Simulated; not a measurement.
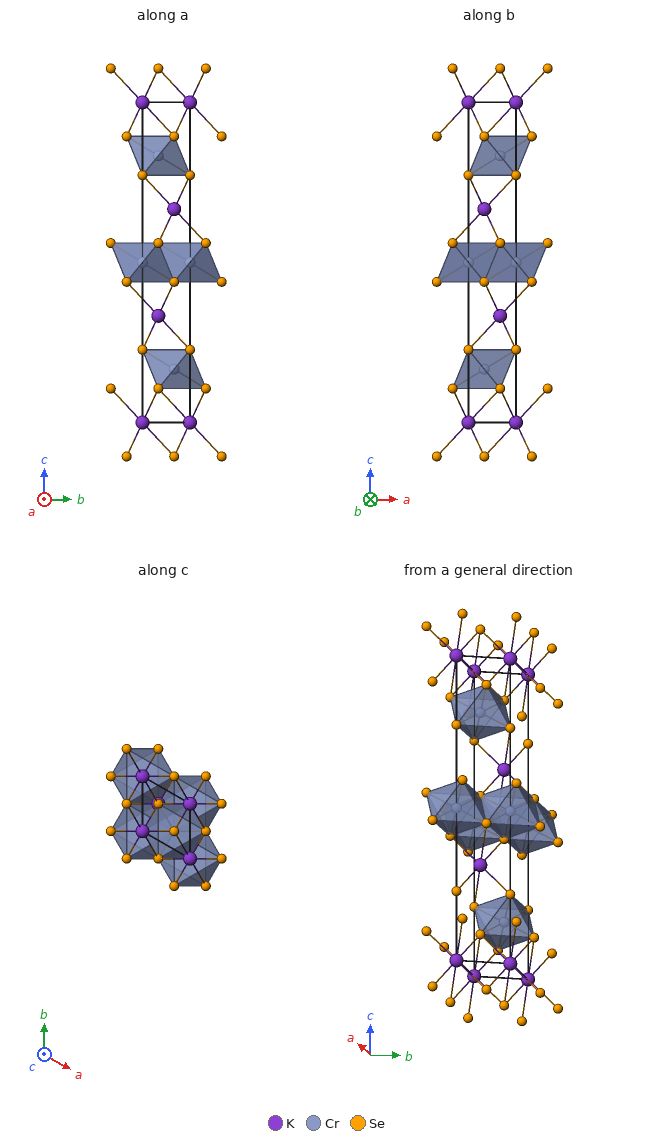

The crystal in a polyhedral representation, seen along the a axis, along the b axis, along the c axis and from a general direction. The box is the conventional unit cell; atoms on or close to its faces, edges and corners are drawn wherever they repeat. Some neighbours outside the box are added.

Bonds shown: Cr–Se up to 3.24 Å, K–Se up to 4.05 Å (cut-off distances).

The composition is KCrSe2.

**What does the coordination shell of Cr look like?**

Each Cr has six Se in a distorted octahedral arrangement.

**What is the coordination of K?**

Each K has six Se.

**What is the topology of the bonding, in broad terms?**

With all bonds counted the structure is a three-dimensional framework. Leaving out the bonds to K, what remains is CrSe2 layers parallel to (001).

It goes back to a structure as deposited in the Crystallography Open Database. Earlier steps of the study may have refined or changed the cell and positions. It was set up as input for a calculation with the program.
